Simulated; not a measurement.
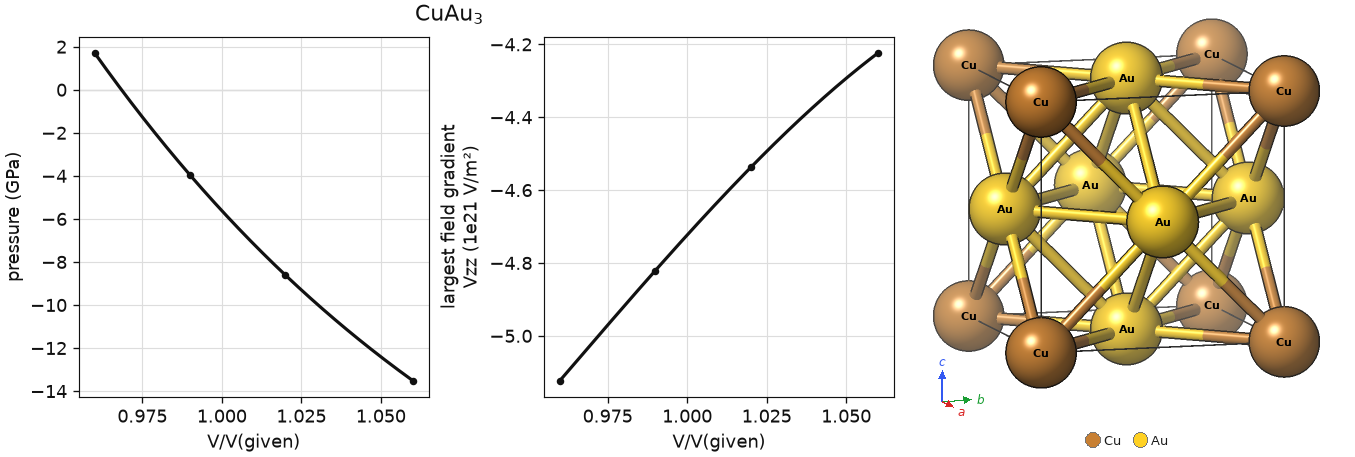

Plotted: pressure and largest field gradient Vzz against V/V(given) for CuAu₃, space group Pm-3m (No. 221). The conventional cell is drawn beside the plot.

Cell as given: a = 3.980 Å, b = 3.980 Å, c = 3.980 Å, α = 90.00°, β = 90.00°, γ = 90.00°; 4 atoms.

Computed with an electronic-structure code: periodic Kohn-Sham DFT of a crystal at fixed atoms, scaled to the stated factor times the given cell; pressure positive in compression. Level: LDA, no spin-orbit coupling.

```csv
setting,value
method,frozen-core PAW
relativity,scalar
k mesh,9×9×9
occupations,Fermi–Dirac
smearing width,0.05 eV
wave cutoff,420 eV
PAW set,soft_2
```

V(given) is 15.76 Å³/atom.

**How does the pressure vary with V/V(given)?**

It falls from 1.7 GPa at V/V(given) 0.96 to −13.5 GPa at 1.06, and changes sign near 0.97.

**How does the largest field gradient Vzz vary with V/V(given)?**

It rises from −5.123 1e21 V/m² at V/V(given) 0.96 to −4.224 1e21 V/m² at 1.06.

Caveats: PAW files made with PBE; field gradient without spin-orbit coupling on heavy atoms; no gap: field gradients move with the k mesh; no spin-orbit coupling on heavy atoms.

Run times: 4 timed runs behind this (inputs of 4 atoms) needed 12 to 16 s of wall time each, on one thread of Arm Neoverse N1. Launch command: `dft run input.yaml --threads 1 --pin off --max-ram 4096MiB --backend cpu --events-out ev --progress --plain --runs-dir out`. The hosts were shared with other jobs. The program was a development build.
